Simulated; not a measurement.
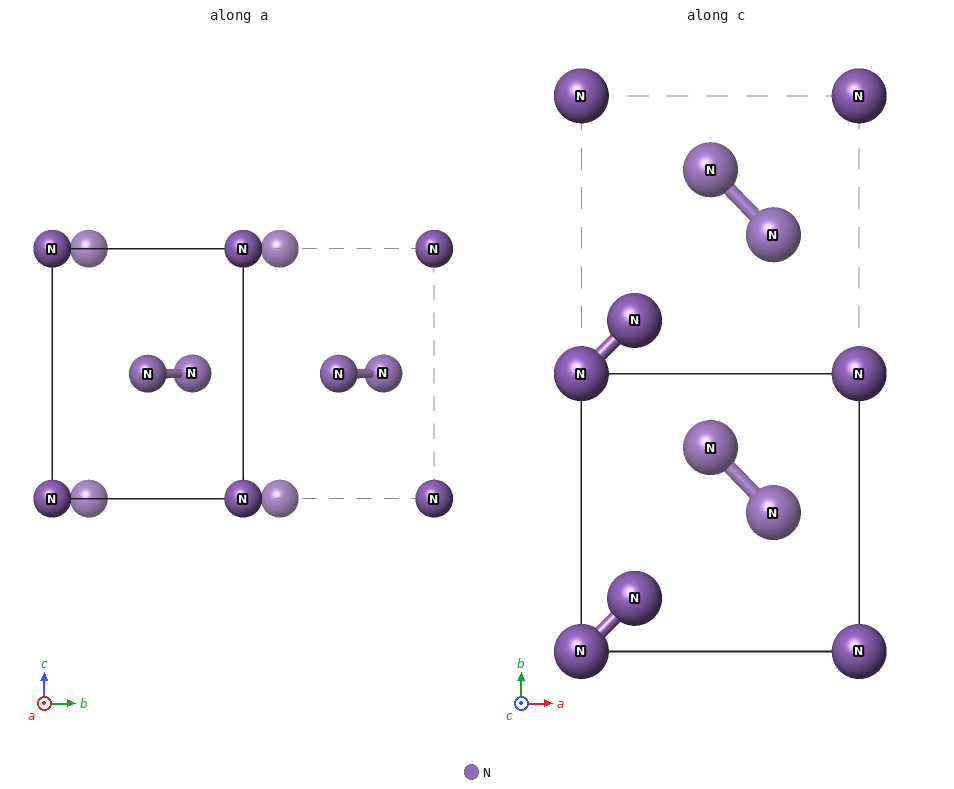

We look at a ball-and-stick model of the crystal along the a axis and along the c axis. Shown are 1×2×1 repeats of the unit cell, one of them outlined in solid lines.

N, a = 4.08 Å, b = 4.08 Å, c = 5.35 Å, α = 90.00°, β = 90.00°, γ = 90.00°.

Calculation details: DFT PBE, scalar-relativistic, plane waves, PAW; a plane-wave cutoff of 420 eV, a 6×6×4 sampling of the Brillouin zone, Gaussian smearing of 0.02 eV, no spin polarisation.

Is the electronic structure metallic or gapped?

Answer. An insulator at this level, with a gap of 4.95 eV on the k-mesh (the true edges may lie between mesh points, so the gap can be somewhat smaller).

State the hydrostatic pressure.

Answer. The computed pressure is -11.5 GPa (stretched: it would shrink). The stress isn't hydrostatic: its largest component is 18.2 GPa in size.

The structure was taken from a structure listed in the Materials Project. The cell was then strained or its atoms displaced on purpose. It was the input of a calculation with the program.

At this level of theory the cell isn't at rest (stretched, at -12 GPa and force components up to 10.7 eV/Å), so its distances can differ from those at equilibrium, the more so the softer the solid.

Time and hardware: the PBE single point behind this (4 atoms in its input) took 15 s (wall time) on one thread (processor not recorded). The command was `dft run input.yaml --threads 1 --pin off --max-ram 1331MiB --backend cpu --events-out ev --progress --plain --runs-dir out`. The program was a development build.
